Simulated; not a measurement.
## Geometry relaxation, with input and output: CHSi$_{6}$

CHSi$_{6}$ (slab, 8 atoms in the cell), set up with DFT, PBEsol, plane waves, PAW, Ueff = 40 eV on H p.

The structure derives from a Materials Project entry. The input holds or restrains some coordinates.

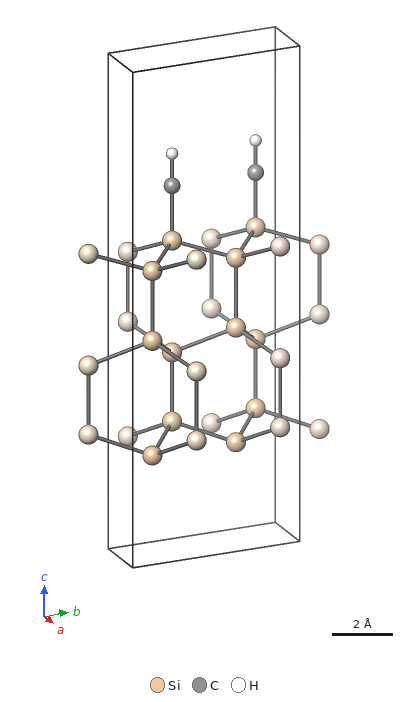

The structure as given in the input (ball-and-stick view of the 1 × 2 repeat of the cell, with the vacuum cut short, seen slightly off an axis; neighbours outside the cell are drawn fainter). An atom can appear more than once, as a periodic image.

Outcome:

| quantity | value |
| --- | --- |
| outcome | refused by the program |
| hardware | 1 thread of Intel Xeon (Sapphire Rapids), 64 GiB of memory available, shared host |

What went wrong:

The input was spoiled on purpose: an enormous or negative U (`hamiltonian.hubbard`). Such a U lies far outside the physical range. The program refused the input: “inconsistent input (hamiltonian.hubbard.sites[].l, hamiltonian.hubbard.sites[].shell): the file of H doesn't list 2p, and it can't be added: PBE doesn't bind the shell 2p of the free atom, whose level lies at +0.31 eV …”

Input:
```yaml
crystal:
  lattice:
    - [3.824888353, 0.0, 0.0]
    - [-1.9124441765, 3.3124504803, 0.0]
    - [0.0, 0.0, 27.2211317404]
  atoms:
    - { symbol: Si, position: [0.6666666667, 0.3333333333, 0.3122574066] }
    - { symbol: Si, position: [0.3333333333, 0.6666666667, 0.3415299164] }
    - { symbol: Si, position: [0.3333333333, 0.6666666667, 0.4284226886] }
    - { symbol: Si, position: [0.6666666667, 0.3333333333, 0.4564202393] }
    - { symbol: Si, position: [0.6666666667, 0.3333333333, 0.5443410654] }
    - { symbol: Si, position: [0.3333333333, 0.6666666667, 0.5689762193] }
    - { symbol: C, position: [0.3333333333, 0.6666666667, 0.6380402104], spin: 1.0 }
    - { symbol: H, position: [0.3333333333, 0.6666666667, 0.6784499924] }
basis:
  ecutwfc: 420
kpoints:
  mp_grid: { grid: [9, 9, 1] }
hamiltonian:
  xc: pbesol
  hubbard: { sites: [{ species: H, l: p, u_eff: 40.0 }] }
scf:
  occupations: { method: gaussian, width: 0.05 }
  max_iter: 75
output:
  forces: true
  eigenvalues: true
magnetization:
  spin_polarized: true
relax:
  adjacent_minimum: "off"
  f_tol: 0.03
  max_steps: 70
  constraints: [{ sites: [0, 1, 2] }]
efield:
  axis: 3
  dipole_correction: true
  ramp_width: 0.04
```

Launch command:
```bash
dft run input.yaml --threads 1 --pin off --max-ram 2560MiB --backend cpu --events-out ev --progress --plain --runs-dir out
```

Log:
```
Error: inconsistent input (hamiltonian.hubbard.sites[].l, hamiltonian.hubbard.sites[].shell): the file of H doesn't list 2p, and it can't be added: PBE doesn't bind the shell 2p of the free atom, whose level lies at +0.31 eV. Type an atom or ion with it (hamiltonian.pseudopotentials.projection_atoms), take another file or name another shell
```

The run behind this (8 atoms in its input) lasted 0.23 s of wall time on one thread of Intel Xeon Platinum 8488C (Sapphire Rapids). The machine was shared with other jobs. The program was a development build.
